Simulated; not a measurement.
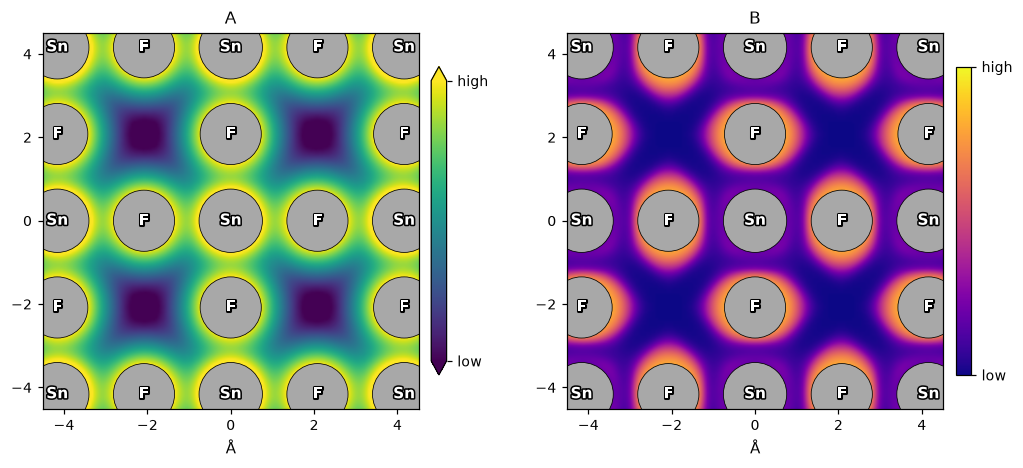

SnF4: 2 fields on the (001) plane of the conventional cell, with unlabelled colour scales. Grey discs cover the atomic cores.

Space group I4/mmm; a structure taken from a database or generated by program, which may or may not match a known phase.

Computed with an electronic-structure code, DFT PBE, scalar-relativistic, plane waves, PAW.

Which field does each panel show? The fields are: electron localisation function and valence pseudo-density.

Answer. Panel A: valence pseudo-density. Panel B: electron localisation function. From the grid: Sn–F (2.08 Å): the density is about 0.54 e/Å³ at the midpoint; the ELF peaks at about 0.80 in the valence shell of F, 0.5 Å from its nucleus, and is about 0.15 at the midpoint (no shared electron pair shows on this line).

Cost: the PBE single point behind this (5 atoms in its input) took 61 s of wall time on one thread of Arm Neoverse V2, with a peak memory of 0.48 GiB. The host was shared with other jobs. The program was a development build.
